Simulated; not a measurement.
# Energy of WSi$_{2}$ along an even scaling of the cell

System: WSi$_{2}$ (I4/mmm, 3 atoms in the cell).
Method: Kohn-Sham DFT of a periodic cell, PBE, built-in PAW, no spin polarisation.

The 5 runs differ only in the geometry, by an even scaling of the cell at fixed fractional positions. The structure derives from an entry of the Crystallography Open Database.

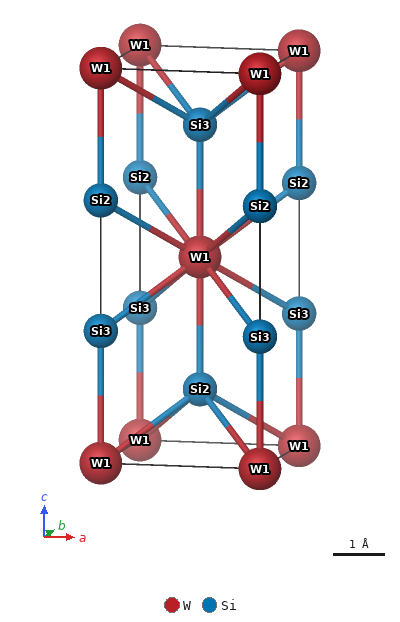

Figure 1. The structure of run 3 (ball-and-stick view of the cell 2 times as large as that of the calculation, set on its symmetry axes, seen slightly off an axis; atoms are numbered from 1 in the order of the input).

## Input of run 3
```yaml
crystal:
  lattice:
    - [-1.6069, 1.6069, 3.91495]
    - [1.6069, -1.6069, 3.91495]
    - [1.6069, 1.6069, -3.91495]
  atoms:
    - { symbol: W, position: [0.0, 0.0, 0.0] }
    - { symbol: Si, position: [0.6653, 0.6653, 0.0] }
    - { symbol: Si, position: [0.3347, 0.3347, 0.0] }
hamiltonian:
  xc: pbe
  pseudopotentials: { kind: paw }
kpoints:
  mp_grid: { grid: [12, 12, 12] }
scf:
  occupations: { method: fermi_dirac, width: 0.05 }
output:
  forces: true
  stress: true
  eigenvalues: true
```

Command:
```bash
dft run input.yaml --threads 2 --pin off --max-ram 5632MiB --backend cpu --events-out ev --progress --plain --runs-dir out
```

Lattice vectors (Å) and fractional positions of run 3:
```
  -1.606900    1.606900    3.914950
   1.606900   -1.606900    3.914950
   1.606900    1.606900   -3.914950
W   0.000000  0.000000  0.000000
Si  0.665300  0.665300 -0.000000
Si  0.334700  0.334700  0.000000
```

Run 4 differs from it as follows:
```diff
-    - [-1.6069, 1.6069, 3.91495]
-    - [1.6069, -1.6069, 3.91495]
-    - [1.6069, 1.6069, -3.91495]
+    - [-1.617542032, 1.617542032, 3.9408775768]
+    - [1.617542032, -1.617542032, 3.9408775768]
+    - [1.617542032, 1.617542032, -3.9408775768]
```

## Results, with one run withheld

```tsv
run	volume per atom (Å³)	free energy per atom, from the lowest run given (meV)	pressure (GPa)
1	12.939	28.10	13.78
2	13.209	9.64	8.26
3	13.479	0.00	3.29
4	13.748	?	?
5	14.287	15.53	−8.80
```

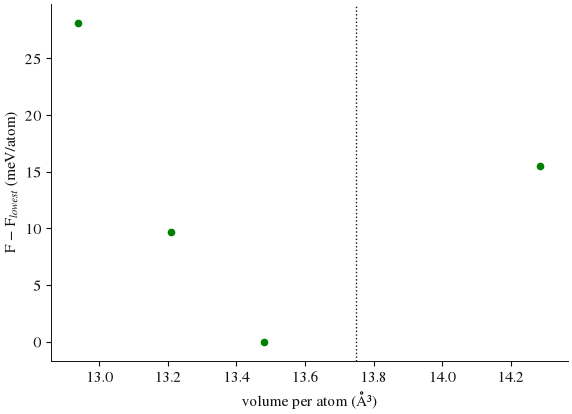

Figure 2. Free energy per atom of the runs given; the dotted line marks run 4.

Estimate the energy of run 4 from the others.

A quadratic polynomial in V^(−2/3) (the Birch–Murnaghan form), fitted to the 4 runs given, misses them by at most 0.02 meV per atom. With x = V^(−2/3) − 0.17670 Å⁻², it reads F = 0.32858 + 2558.5 x + 6.9598e+05 x² (meV per atom). At run 4 it gives −1.76 meV per atom, and the run itself gives −1.71. The slope of the fit gives a pressure −dF/dV of −1.15 GPa there, and the run prints −1.18 GPa. The fit has its minimum at 13.676 Å³ per atom, where V d²F/dV² gives 222 GPa. Cell shape and fractional positions are held, so this is the stiffness under even scaling; the relaxed bulk modulus wasn't computed.

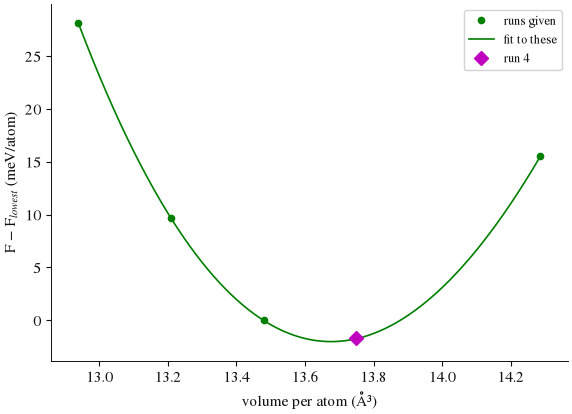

Figure 3. The fit and the withheld run.

## Output, shortened to warnings, some set-up lines, iterations and results (run 4)
```
Basis set: ecut = 420 eV, 833 PW (Γ), exchange–correlation on 64×64×64 points (8 copies of the dense FFT grid, shifted against one another)
Symmetry: 16 space group operations
k-points: 163 of 1728
Initial density: superposition of atomic densities (neutral atoms: chi_scale 0, normalization atom), corrected by the library's trained network
[...]
SCF iter   1: F=—  HF=-11657.460363 eV  |F-HF|=—  |Δ(HF+E_count)|=         —  Δρ=3.42e-3  dr2=1.96e-3  ethr=1.77e-3  ⟨swp⟩=5.4  Hψ=14276  notcnv=0
SCF iter   2: F=—  HF=-11657.460734 eV  |F-HF|=—  |Δ(HF+E_count)|=   3.71e-4  Δρ=1.96e-3  dr2=7.62e-4  ethr=8.92e-6  ⟨swp⟩=1.1  Hψ=3762  notcnv=0
SCF iter   3: F=—  HF=-11657.460867 eV  |F-HF|=—  |Δ(HF+E_count)|=   1.32e-4  Δρ=1.96e-4  dr2=2.07e-5  ethr=3.46e-6  ⟨swp⟩=2.5  Hψ=3481  notcnv=0
SCF iter   4: F=—  HF=-11657.460868 eV  |F-HF|=—  |Δ(HF+E_count)|=   1.16e-6  Δρ=8.34e-5  dr2=2.03e-6  ethr=9.41e-8  ⟨swp⟩=2.4  Hψ=3398  notcnv=0
SCF iter   5: F=—  HF=-11657.460868 eV  |F-HF|=—  |Δ(HF+E_count)|=   2.40e-9  Δρ=1.39e-5  dr2=1.12e-7  ethr=9.23e-9  ⟨swp⟩=2.0  Hψ=3434  notcnv=0
SCF iter   6: F=-11657.460868 eV  HF=-11657.460868 eV  |F-HF|=1.16e-9  |Δ(HF+E_count)|=   1.16e-8  Δρ=2.69e-6  dr2=3.15e-9  ethr=4.55e-10  ⟨swp⟩=4.1  Hψ=8038  notcnv=0
SCF 1 converged in 6 iterations: F = -11657.460868 eV  dr2 = 3.15e-9
SCF converged after 6 iterations
Free energy (F): -11657.460868 eV
Harris-Foulkes:  -11657.460868 eV  (|F-HF|=1.16e-9)
Internal energy: -11657.458830 eV  (E = F + TS)
E sigma→0 (E₀):  -11657.459849 eV
Entropy (-TS):   -0.002038 eV (-0.679 meV/atom)
Fermi energy:    16.379763 eV
--- Per-component energies (eV) ---
  E_band       = -87.763711
  E_kinetic    = 539.591327
  E_local      = -959.850344  (includes V_loc(G=0)·N_el)
  E_nonlocal   = 50.423098
  E_hartree    = 375.157729
  E_xc         = -381.306411
  E_vxc        = -337.775823  (∫ρ·V_xc dr)
  E_paw        = -9588.205568  (= ΣΔE_a)
  E_vpaw       = -130.468683  (= ΣTr[D̂ρ^β])
  E_aug_tail   = -0.000062  (compensation charges beyond the density's cutoff)
  E_ewald      = -1693.268599
  E_smearing   = -0.002038  (= −TS)
  E_closure    = -0.000000  (closes the sum)
  Σ components = -11657.460868   (vs F -11657.460868, Δ=0.00e0)
--- Forces (eV/Å), atoms counted from 1 ---
  atom   1  W      0.00000000     0.00000000     0.00000000
  atom   2  Si     0.00000000     0.00000000     0.02229750
  atom   3  Si     0.00000000     0.00000000    -0.02229750
  max |Σ_I F_I| component: 4.86e-17 eV/Å
--- Stress (GPa, compression-positive) ---
       -1.181996       0.000000       0.000000
        0.000000      -1.181996       0.000000
        0.000000       0.000000      -1.171319
  P = ⅓ Tr σ = -1.1784 GPa (-11.784 kbar)
```

Notes: Spin–orbit coupling is left out, which matters for W.

Timing: 5 timed runs behind this (PBE single point; inputs of 3 atoms) took 1.6 to 2.3 s of wall time each (median 1.9 s), on 2 threads of Intel Xeon 6975P-C (Granite Rapids). The hosts were shared, so the times are rough. The program was a development build.
